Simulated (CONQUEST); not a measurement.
## Energy of TaSe2 along an even scaling of the cell

System: TaSe2 (6 atoms in the cell).
Method: Kohn-Sham DFT of a periodic cell, PBE, PseudoDojo NC PBE, no spin polarisation (CONQUEST 1.3).

The 7 runs differ only in the geometry, by an even scaling of the cell at fixed fractional positions. The structure derives from a Materials Project entry.

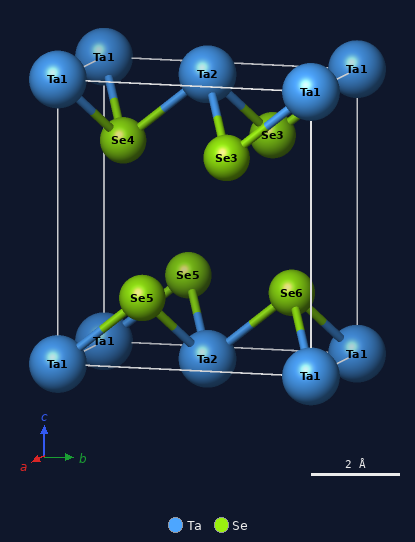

Figure 1. The structure of run 4 (ball-and-stick view of the cell of the calculation, seen slightly off an axis; atoms are numbered from 1 in the order of the input).

**Input of run 4**
```
IO.Title TaSe2
IO.Coordinates coords.dat
IO.FractionalAtomicCoords T
IO.Iprint 2
IO.Iprint_init 1
General.NumberOfSpecies 2
General.PseudopotentialType hamann
AtomMove.TypeOfRun static
AtomMove.FullStress T
Grid.PointsAlongX 36
Grid.PointsAlongY 60
Grid.PointsAlongZ 64
DM.SolutionMethod diagon
Diag.MPMesh T
Diag.GammaCentred T
Diag.MPMeshX 8
Diag.MPMeshY 5
Diag.MPMeshZ 4
Diag.kT 0.00183747
minE.SCTolerance 1e-6
SC.MaxIters 100
IO.AtomChargeOutput T
%block ChemicalSpeciesLabel
1 180.950 Ta
2 78.960 Se
%endblock
```

Command:
```bash
Conquest
```

Lattice vectors (Å) and fractional positions of run 4:
```
   3.509848    0.000000    0.000000
   0.000000    6.079235    0.000000
   0.000000    0.000000    6.599599
Ta  0.000000  0.000000  0.000000
Ta  0.500000  0.500000  0.000000
Se  0.000000  0.666667  0.753393
Se  0.500000  0.166667  0.753393
Se  0.000000  0.333333  0.246607
Se  0.500000  0.833333  0.246607
```

Run 5 has the same physical settings and fractional positions; its lattice vectors (Å) are:
```
   3.533092    0.000000    0.000000
   0.000000    6.119496    0.000000
   0.000000    0.000000    6.643306
```

**Results, with one run withheld**

```csv
run,volume per atom (Å³),"free energy per atom, from the lowest run given (meV)",pressure (GPa)
1,22.061,58.69,10.33
2,22.531,32.38,7.60
3,23.000,14.12,4.91
4,23.469,3.20,2.59
5,23.939,?,?
6,24.408,0.00,−1.42
7,24.878,6.88,−3.16
```

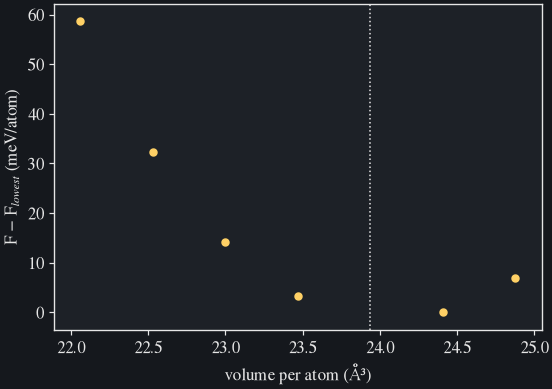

Figure 2. Free energy per atom of the runs given; the dotted line marks run 5.

Estimate the energy of run 5 from the others.

A cubic polynomial in V^(−2/3) (the Birch–Murnaghan form), fitted to the 6 runs given, misses them by at most 0.07 meV per atom. With x = V^(−2/3) − 0.12239 Å⁻², it reads F = 5.1823 + 5650.6 x + 1.1869e+06 x² + 3.3528e+05 x³ (meV per atom). At run 5 it gives −1.37 meV per atom, and the run itself gives −1.25. The slope of the fit gives a pressure −dF/dV of 0.49 GPa there, and the run prints 0.55 GPa. The two needn't agree exactly: the fit is approximate, and the printed stress carries an error of its own. The fit has its minimum at 24.054 Å³ per atom, where V d²F/dV² gives 101 GPa. Cell shape and fractional positions are held, so this is the stiffness under even scaling; the relaxed bulk modulus wasn't computed and can be far lower in a crystal of layers, chains or molecules like this one.

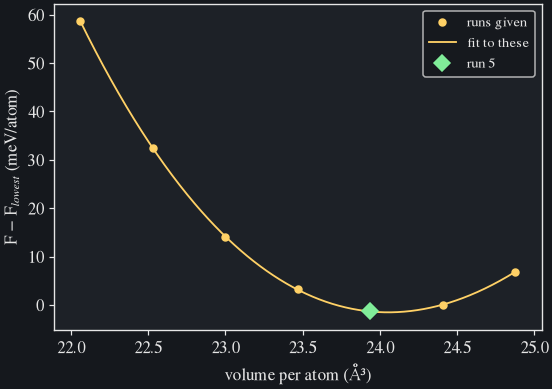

Figure 3. The fit and the withheld run.

**Some lines of the output (run 5)**
```
[...]
          DFT Total Energy                 :      -615.188513220481354 Ha
          Free Energy (E-TS)               :      -615.242819829964901 Ha
          DFT Total Energy                 :      -615.238855419615902 Ha
          Free Energy (E-TS)               :      -615.242352869172578 Ha
          DFT Total Energy                 :      -615.241201297243606 Ha
          Free Energy (E-TS)               :      -615.242347862590805 Ha
          DFT Total Energy                 :      -615.241205948294578 Ha
          Free Energy (E-TS)               :      -615.242347771474442 Ha
          DFT Total Energy                 :      -615.241205027462001 Ha
          Free Energy (E-TS)               :      -615.242347732337635 Ha
          DFT Total Energy                 :      -615.241205172465015 Ha
      | Free Energy as E-TS      =      -615.242347732337635 Ha
      |* DFT total energy        =      -615.241205172465015 Ha
    force: Average pressure:      0.54521188 GPa
```

Notes: Spin–orbit coupling is left out, which matters for Ta. With a small basis of atomic orbitals these values can differ much from converged plane-wave results.

Time and hardware: 7 timed runs behind this (PBE equation of state) needed 2.6 to 2.8 min of wall time each (median 2.7 min), on one thread of Intel Xeon Platinum 8175M (Skylake/Cascade Lake). The hosts were shared, so the times are rough.
